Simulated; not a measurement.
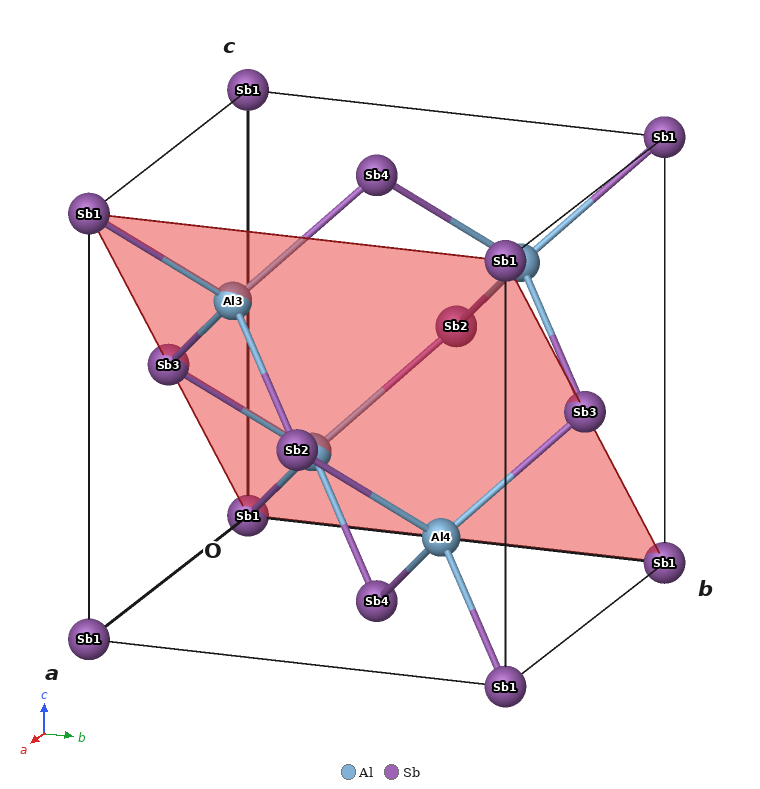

The shaded plane is a symmetry element of the crystal. Crystal: AlSb, a calculation's input that goes back to an entry of the Crystallography Open Database (an earlier step may have relaxed or displaced it). Symmetry computed with spglib at a tolerance of 0.002 Å; standard conventional cell.

a = 6.126 Å, b = 6.126 Å, c = 6.126 Å, α = 90.00°, β = 90.00°, γ = 90.00°.

```json
{"atom": "Al1", "x": "0.2500", "y": "0.2500", "z": "0.2500"}
{"atom": "Sb1", "x": "0.0000", "y": "0.0000", "z": "0.0000"}
{"atom": "Al2", "x": "0.2500", "y": "0.7500", "z": "0.7500"}
{"atom": "Sb2", "x": "0.0000", "y": "0.5000", "z": "0.5000"}
{"atom": "Al3", "x": "0.7500", "y": "0.2500", "z": "0.7500"}
{"atom": "Sb3", "x": "0.5000", "y": "0.0000", "z": "0.5000"}
{"atom": "Al4", "x": "0.7500", "y": "0.7500", "z": "0.2500"}
{"atom": "Sb4", "x": "0.5000", "y": "0.5000", "z": "0.0000"}
```

Q: Is it a mirror or a glide plane, and what is the operation?

A: It is a mirror plane, parallel to (1 0 −1), through (1/2, 1/2, 1/2): x, y, z → z, y, x.

Q: Onto which atom does it carry each atom (up to whole multiples of a, b and c)?

A: Al1 → Al1, Sb1 → Sb1, Al2 → Al4, Sb2 → Sb4, Al3 → Al3, Sb3 → Sb3, Al4 → Al2, Sb4 → Sb2.

Timing: the run behind this (4 atoms in its input) took 51 s of wall time on 2 threads of Arm Neoverse V2, with a peak memory of 0.42 GiB. Launch command: `dft run input.yaml --threads 2 --pin off --max-ram 8192MiB --backend cpu --events-out ev --progress --plain --runs-dir out`. The host was shared, so the time is rough. The program was a development build.
